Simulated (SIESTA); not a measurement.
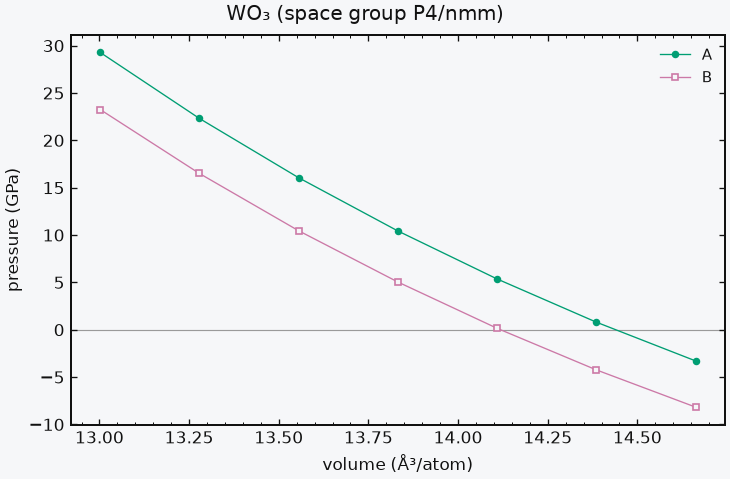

Plotted: pressure against volume, with one curve for each functional, for WO₃ (space group P4/nmm). The labels are replaced by letters. In alphabetical order the cases are: LDA; PBEsol.

Method: DFT in numerical atomic orbitals with pseudopotentials, no spin polarisation; energies at scaled volumes of the given cell, shape and fractions fixed, counted from the fit's minimum, third-order Birch-Murnaghan fit (SIESTA 5.4.2). All runs: no spin polarisation.

k mesh 4×4×5; occupations Fermi–Dirac; smearing width 0.05 eV; potentials PseudoDojo 0.4 standard, converted to PSML, two zetas on semicore shells.

### Which letter stands for which functional?

A: PBEsol; B: LDA.

Caveats: mulliken charges of long orbitals; short basis over semicore shells; the atomic fractions, and in a volume scan the shape, are frozen while scaling, which makes layered, chain and framework solids too stiff.

Cost: 16 timed runs behind this (inputs of 8 atoms) needed 68 s to 19 min of wall time each (median 2.5 min), on one thread of Arm Neoverse V2 or Intel Xeon Platinum 8375C (Ice Lake). The hosts were shared with other jobs.
